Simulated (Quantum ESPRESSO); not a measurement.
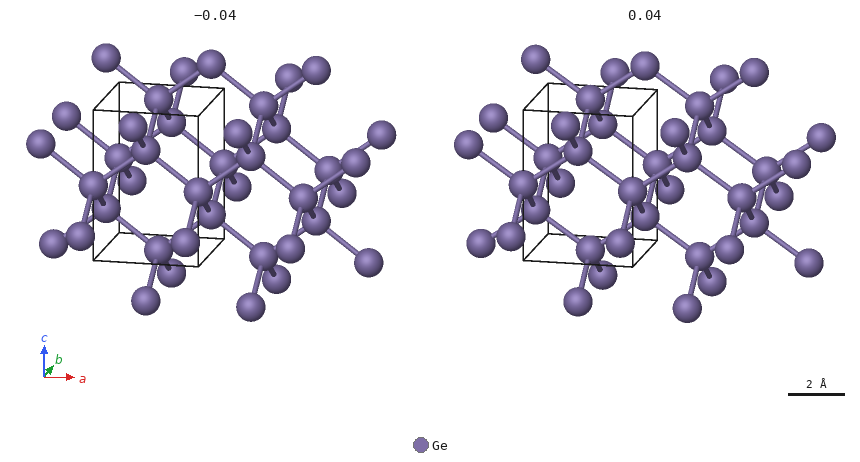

A crystal of Ge (set up in Imma), held at several strains, with the atoms relaxed (per unit of the tabulated number the cell is strained by 0.5 along a, −0.5 along b). The picture shows the first and the last member. Style: ball-and-stick. Shown: the conventional cell (2 times the calculation's cell), repeated 2 × 1 × 1 with one cell outlined, slightly off an axis. Lengths and directions refer to the drawn axes.

Computed with Quantum ESPRESSO 7.5: PBEsol, GBRV 1.5 PBEsol. Set-up: plane-wave cutoff 612.3 eV; k-point mesh 8 × 8 × 8; occupations fermi-dirac; smearing width 0.05 eV; no spin polarisation.

```json
{"strain": "−0.04", "energy (meV/atom)": "6.33"}
{"strain": "−0.02", "energy (meV/atom)": "?"}
{"strain": "−0.01", "energy (meV/atom)": "0.39"}
{"strain": "0", "energy (meV/atom)": "0.00"}
{"strain": "0.01", "energy (meV/atom)": "0.39"}
{"strain": "0.02", "energy (meV/atom)": "1.57"}
{"strain": "0.04", "energy (meV/atom)": "6.33"}
```

### Estimate the missing row from the others, and compare with the calculation.

A parabola through three neighbouring rows (−0.04, −0.01, 0) gives, with Lagrange weights, (0.1667)(6.33) + (1.3333)(0.39) + (−0.5000)(0.00) = 1.58 meV/atom. The calculation gives 1.57 meV/atom. The estimate is 0.01 meV/atom too high. From the first member to the last: Ge–Ge 2.464 → 2.437 Å, Ge–Ge 2.437 → 2.464 Å.

The whole series:

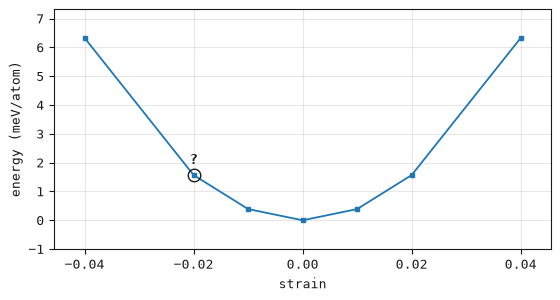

Whether another phase lies lower wasn't checked.

Timing: 7 timed runs behind this (PBEsol relaxation; inputs of 2 atoms) needed 22 s to 2.6 min of wall time each (median 2 min), on 2 MPI ranks of Intel Xeon at 2.5 GHz (Skylake/Cascade Lake). Launch command: `OMP_NUM_THREADS=1 mpirun -n 2 pw.x -nk 2 -in pw.in > pw.out`. The hosts were shared with other jobs, which can slow a run.
